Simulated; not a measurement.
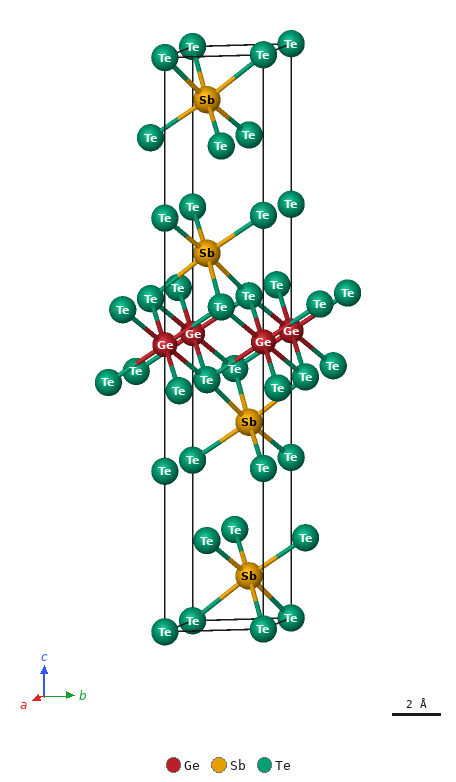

The input geometry (ball-and-stick view of the cell of the calculation, seen slightly off an axis; bonded neighbours outside the cell are drawn too). An atom can appear more than once, as a periodic image.

Band-structure calculation of GeSb4Te7 (part 1 of 2)

GeSb4Te7 (P-3m1, 12 atoms in the cell), computed with DFT LDA, scalar-relativistic, plane waves, PAW, no spin polarisation.

The structure derives from a Materials Project entry. Figures and captions count atoms from 1; the log counts them from 0 in places.

Log
```
scf.n_extra_bands = 30 over 93 filled bands (N_el = 186.0): the run solves 123 bands
Engine: dft, x86_64-unknown-linux-gnu
Pseudopotentials: kind: paw
Pseudopotential: Ge, paw, valence charge 14, recommended cutoff 420 eV (normal), Ge.paw
Pseudopotential: Sb, paw, valence charge 15, recommended cutoff 420 eV (normal), Sb.paw
Pseudopotential: Te, paw, valence charge 16, recommended cutoff 420 eV (normal), Te.paw
Functional definition: SPW92
  exchange = slater_x
  correlation = pw_c
Crystal: 12 atoms, lattice volume = 397.173 Å³
Basis set: ecut = 420 eV, 7733 PW (Γ)
Bands: 123, of which v1, the nominal top of the filled ones, is band 93 counted from 1 (92 counted from 0)
Symmetry: 12 space group operations
Space group: P-3m1 (ITA 164), of the structure as read, at distance tolerance 7.4e-5 Å
k-points: 38 of 288
Non-local potential: Ge, projectors of the file, l = 0: 2, l = 1: 2, l = 2: 3, l = 3: 1
Non-local potential: Sb, projectors of the file, l = 0: 2, l = 1: 2, l = 2: 2, l = 3: 2
Non-local potential: Te, projectors of the file, l = 0: 2, l = 1: 2, l = 2: 2, l = 3: 2
PAW form: soft (Blöchl's): semilocal exchange-correlation on the pseudo side does not see the compensation charge
PAW frozen core: Ge, regenerated for the run's functional, and the local potential with it (the file was generated under x = pbe(κ = 0.804, μ = 0.2195149727645171), c = pbe(β = 0.06672455060314922))
PAW frozen core: Sb, regenerated for the run's functional, and the local potential with it (the file was generated under x = pbe(κ = 0.804, μ = 0.2195149727645171), c = pbe(β = 0.06672455060314922))
PAW frozen core: Te, regenerated for the run's functional, and the local potential with it (the file was generated under x = pbe(κ = 0.804, μ = 0.2195149727645171), c = pbe(β = 0.06672455060314922))
PAW one-centre angular grid: Ge, 590 points (default); XC on 64 Gauss nodes
PAW one-centre angular grid: Sb, 590 points (default); XC on 64 Gauss nodes
PAW one-centre angular grid: Te, 590 points (default); XC on 64 Gauss nodes
Initial density: superposition of atomic densities (neutral atoms: chi_scale 0, normalization atom), corrected by the library's trained network
Initial wavefunctions: pseudopotential atomic-orbital guess
Functional: x = slater, c = lda
SCF iter   1: F=—  HF=-77350.358628 eV  |F-HF|=—  |Δ(HF+E_count)|=         —  Δρ=4.87e-3  dr2=7.85e-2  ethr=1.77e-3  ⟨swp⟩=6.6  Hψ=19062  notcnv=0  defer=427
preconditioner: auto → Resta (q_TF=auto, 2.404 Å⁻¹)  ε∞=3.4  [insulator: Δε(μ)=0.298 eV  Ē_g=9.671 eV  σ=0.020 eV  W_gap=1.00  n_scr=96 (ndim 8)  ℏωp=15.1 eV  f_vac=0.028  D(μ)=0.00/eV (n_scr^D=0)  ε∞_Penn≈3.4]
SCF iter   2: F=—  HF=-77350.338606 eV  |F-HF|=—  |Δ(HF+E_count)|=   2.00e-2  Δρ=2.76e-3  dr2=1.46e-1  ethr=4.22e-5  ⟨swp⟩=2.9  Hψ=6873  notcnv=0  defer=891
SCF iter   3: F=—  HF=-77350.338408 eV  |F-HF|=—  |Δ(HF+E_count)|=   1.98e-4  Δρ=1.95e-3  dr2=1.86e-1  ethr=4.22e-5  ⟨swp⟩=3.6  Hψ=4899  notcnv=0  defer=891
SCF iter   4: F=—  HF=-77350.328173 eV  |F-HF|=—  |Δ(HF+E_count)|=   1.02e-2  Δρ=1.17e-3  dr2=2.88e-3  ethr=4.22e-5  ⟨swp⟩=1.9  Hψ=5524  notcnv=0  defer=879
SCF iter   5: F=—  HF=-77350.327315 eV  |F-HF|=—  |Δ(HF+E_count)|=   8.58e-4  Δρ=2.02e-4  dr2=5.47e-4  ethr=1.55e-6  ⟨swp⟩=2.0  Hψ=5048  notcnv=0  defer=879
SCF iter   6: F=—  HF=-77350.327243 eV  |F-HF|=—  |Δ(HF+E_count)|=   7.19e-5  Δρ=5.83e-5  dr2=5.74e-5  ethr=2.94e-7  ⟨swp⟩=2.0  Hψ=4411  notcnv=0  defer=879
SCF iter   7: F=—  HF=-77350.327330 eV  |F-HF|=—  |Δ(HF+E_count)|=   8.74e-5  Δρ=2.95e-5  dr2=3.68e-6  ethr=3.08e-8  ⟨swp⟩=2.0  Hψ=4298  notcnv=0  defer=879
SCF iter   8: F=—  HF=-77350.327330 eV  |F-HF|=—  |Δ(HF+E_count)|=   1.20e-7  Δρ=1.22e-5  dr2=7.04e-7  ethr=1.98e-9  ⟨swp⟩=2.2  Hψ=5650  notcnv=0  defer=879
SCF iter   9: F=-77350.327330 eV  HF=-77350.327330 eV  |F-HF|=9.69e-9  |Δ(HF+E_count)|=   6.45e-8  Δρ=2.62e-6  dr2=4.71e-8  ethr=5.38e-11  ⟨swp⟩=18.2  Hψ=41738  notcnv=0
SCF 1 converged in 9 iterations: F = -77350.327330 eV  dr2 = 4.71e-8
  greatest PAW one-centre occupation: 0.999 electrons in one spin orbital (limit 2), on the Te atom at site 10 (counted from 0), in its partial waves of l = 2
```

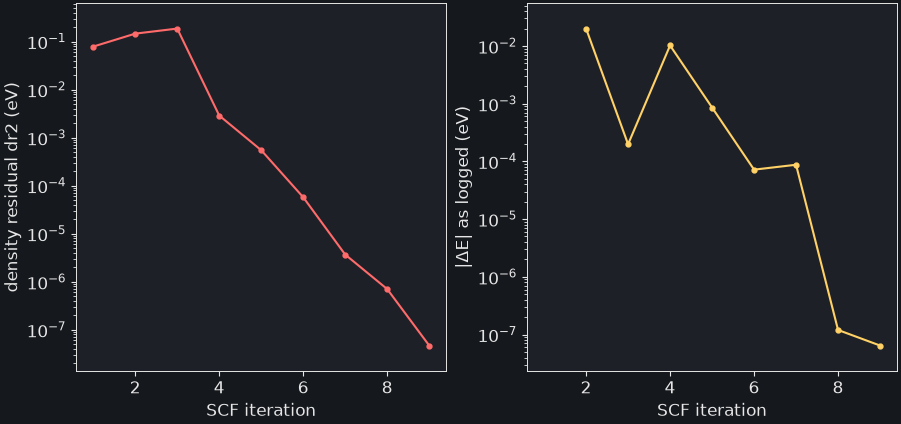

Convergence of the self-consistent field: density residual dr2 and size of the energy change against the SCF iteration. The residual falls almost steadily, with no more than small rises.

```
NSCF: frozen V_eff on 93 k-points
NSCF: frozen V_eff on 101 k-points
SCF converged after 9 iterations
Free energy (F): -77350.327330 eV
Harris-Foulkes:  -77350.327330 eV  (|F-HF|=9.69e-9)
Internal energy: -77350.327330 eV  (E = F + TS)
E sigma→0 (E₀):  -77350.327330 eV
Fermi energy:    8.243200 eV
--- Per-component energies (eV) ---
  E_band       = -2826.125814
  E_kinetic    = 2205.340105
  E_local      = -19467.656093  (includes V_loc(G=0)·N_el)
  E_nonlocal   = -256.496806
  E_hartree    = 10415.147308
  E_xc         = -1490.030396
  E_vxc        = -1183.257318  (∫ρ·V_xc dr)
  E_paw        = -51205.809246  (= ΣΔE_a)
  E_vpaw       = -4954.359433  (= ΣTr[D̂ρ^β])
  E_aug_tail   = -0.001144  (compensation charges beyond the density's cutoff)
  E_ewald      = -17559.715308
  E_core_change = 8.894249  (= ΣΔE_core)
  E_smearing   = -0.000000  (= −TS)
  E_closure    = 0.000000  (closes the sum)
  Σ components = -77350.327330   (vs F -77350.327330, Δ=0.00e0)
--- Forces (eV/Å), atoms counted from 1 ---
  atom   1  Ge    -0.00000000     0.00000000     0.00000000
  atom   2  Sb    -0.00000000    -0.00000000    -0.04592359
  atom   3  Sb     0.00000000    -0.00000000    -0.05133553
  atom   4  Sb     0.00000000     0.00000000     0.04592359
  atom   5  Sb     0.00000000     0.00000000     0.05133553
  atom   6  Te     0.00000000     0.00000000     0.21300594
  atom   7  Te    -0.00000000    -0.00000000    -0.21300594
  atom   8  Te    -0.00000000    -0.00000000    -0.21260517
  atom   9  Te     0.00000000     0.00000000     0.00878909
  atom  10  Te     0.00000000    -0.00000000    -0.00878909
  atom  11  Te    -0.00000000    -0.00000000     0.00000000
  atom  12  Te     0.00000000     0.00000000     0.21260517
  max |Σ_I F_I| component: 3.61e-18 eV/Å
--- Stress (GPa, compression-positive) ---
       -3.322974       0.000000       0.000000
        0.000000      -3.322974      -0.000000
        0.000000       0.000000      -3.451206
  P = ⅓ Tr σ = -3.3657 GPa (-33.657 kbar)
--- Band table (eV; the first three rows and the last of 38) ---
  k-point 0: bands = ["-28.5901", "-28.5901", "-28.5901", "-28.5901", "-28.5786", "-28.5786", "-28.5786", "-28.5786", "-28.5734", "-28.5734", "-28.5727", "-28.5727", "-28.5727", "-28.5727", "-28.5622", "-28.5622", "-28.5622", "-28.5622", "-28.5575", "-28.5575", "-28.4139", "-28.4063", "-28.4063", "-28.3944", "-28.3942", "-28.3925", "-28.3925", "-28.3918", "-28.3918", "-28.3761", "-28.3761", "-28.3760", "-28.3760", "-28.3744", "-28.3744", "-21.2416", "-21.2416", "-21.2416", "-21.2416", "-21.2385", "-21.2385", "-21.2382", "-21.2382", "-21.2379", "-21.2379", "-21.2374", "-21.2374", "-21.2374", "-21.2374", "-21.2359", "-21.2355", "-21.2344", "-21.2344", "-21.2341", "-21.2341", "-16.7018", "-16.7018", "-16.6978", "-16.6956", "-16.6956", "-4.7556", "-4.6745", "-4.5005", "-4.1879", "-3.7770", "-3.1346", "-3.0644", "-0.4791", "-0.4684", "0.3589", "0.9721", "1.9807", "5.4416", "5.9463", "6.2332", "6.2774", "6.2774", "6.3512", "6.3512", "6.3522", "6.3522", "6.5048", "6.5048", "6.7885", "6.7885", "6.9546", "6.9938", "7.0458", "7.0458", "7.1043", "7.1043", "7.7986", "7.9925", "8.5283", "8.5952", "8.7560", "8.7560", "8.8236", "8.8236", "9.2907", "9.3431", "9.3431", "9.8672", "9.8738", "9.8738", "10.5359", "10.6262", "10.6262", "12.8632", "13.2158", "13.5657", "13.6687", "13.6687", "13.8207", "13.8207", "13.9124", "13.9341", "14.3281", "14.3281", "14.6537", "15.0501", "15.0509", "15.0509"]
  k-point 1: bands = ["-28.5901", "-28.5901", "-28.5901", "-28.5901", "-28.5786", "-28.5786", "-28.5786", "-28.5786", "-28.5734", "-28.5734", "-28.5727", "-28.5727", "-28.5727", "-28.5727", "-28.5622", "-28.5622", "-28.5622", "-28.5622", "-28.5575", "-28.5574", "-28.4139", "-28.4063", "-28.4063", "-28.3945", "-28.3942", "-28.3925", "-28.3925", "-28.3918", "-28.3918", "-28.3762", "-28.3762", "-28.3760", "-28.3760", "-28.3744", "-28.3744", "-21.2416", "-21.2416", "-21.2416", "-21.2416", "-21.2385", "-21.2385", "-21.2382", "-21.2382", "-21.2379", "-21.2379", "-21.2374", "-21.2374", "-21.2374", "-21.2374", "-21.2359", "-21.2355", "-21.2344", "-21.2344", "-21.2341", "-21.2341", "-16.7018", "-16.7018", "-16.6978", "-16.6956", "-16.6956", "-4.7383", "-4.7063", "-4.4687", "-4.2201", "-3.7472", "-3.2040", "-3.0082", "-0.6130", "-0.2844", "0.2707", "1.0188", "1.9688", "5.5105", "5.7692", "6.2776", "6.2776", "6.3399", "6.3399", "6.3656", "6.3656", "6.4642", "6.5002", "6.5002", "6.6911", "6.7977", "6.7977", "7.0191", "7.0191", "7.1250", "7.1250", "7.1571", "7.7274", "8.0853", "8.4011", "8.6902", "8.7003", "8.7003", "8.9056", "8.9056", "9.2766", "9.3008", "9.3008", "9.8713", "9.8938", "9.8938", "10.5356", "10.6210", "10.6210", "12.8710", "13.2247", "13.4937", "13.7201", "13.7201", "13.7439", "13.7439", "13.7929", "14.2706", "14.4157", "14.4157", "14.5975", "14.8504", "14.8800", "14.8800"]
```

Run time: the LDA single point behind this (12 atoms in its input) took 4.1 min of wall time on 4 threads of Intel Xeon at 2.5 GHz (Skylake/Cascade Lake), with a peak memory of 3.3 GiB. Command: `dft run input.yaml --threads 4 --pin off --max-ram 10240MiB --backend cpu --events-out ev --progress --plain --runs-dir out`. The host was shared with other jobs. The program was a development build.
